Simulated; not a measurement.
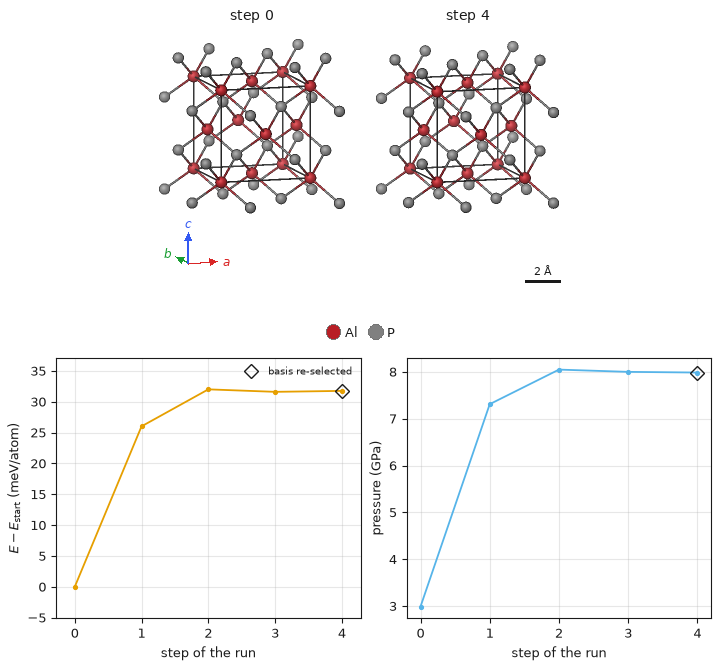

First and last geometry of a relaxation of crystalline AlP (set up in F-43m), with the history of the run. Style: ball-and-stick. Shown: the conventional cell (4 times the calculation's cell), slightly off an axis. Lengths and directions refer to the drawn axes.

Case: relaxed at 8 GPa.

Computed with DFT PBE, scalar-relativistic, plane waves, PAW.

The input:
```yaml
crystal:
  lattice:
    - [0.0, 2.7231219392, 2.7231219392]
    - [2.7231219392, 0.0, 2.7231219392]
    - [2.7231219392, 2.7231219392, 0.0]
  atoms:
    - { symbol: Al, position: [0.0, 0.0, 0.0] }
    - { symbol: P, position: [0.75, 0.75, 0.75] }
basis:
  ecutwfc: 420
kpoints:
  mp_grid: { grid: [8, 8, 8] }
hamiltonian:
  xc: pbe
scf:
  occupations: { method: fixed }
output:
  forces: true
  stress: true
  eigenvalues: true
relax:
  adjacent_minimum: "off"
  f_tol: 0.001
  max_steps: 60
  cell: { stress_tol: 0.02, p_target: 8.0 }
```

Run as
```bash
dft run input.yaml --threads 1 --pin off --max-ram 3072MiB --backend cpu --events-out ev --progress --plain --runs-dir out
```

Question: Did the run converge, and what did it change?

Answer: It converged. No atom moves by more than 0.005 Å relative to the cell. The drawn cell changes as follows: a = b = c 5.446 → 5.360 Å (−1.6 %); the volume changes by −4.7 %. Among the contacts that change: Al1–P2 2.358 → 2.321 Å. The space group stays F-43m (No. 216). Over 3 accepted moves (4 points after the start) the energy rises by 31.8 meV per atom. With the target pressure of 8 GPa, the enthalpy E + pV changes by −15.4 meV per atom. All forces vanish by symmetry, so only the cell relaxes. The pressure goes from 2.99 to 7.98 GPa. The SCF was repeated once at an unchanged geometry on a basis and grid sized afresh for the cell, which shifted the energy by 0.2 meV per atom at most.

The PBE cell relaxation behind this (2 atoms in its input) needed 2.6 s on one thread of AMD EPYC 9R45 (Zen 5), with a peak memory of 0.36 GiB. The host was shared, and the program was a development build.
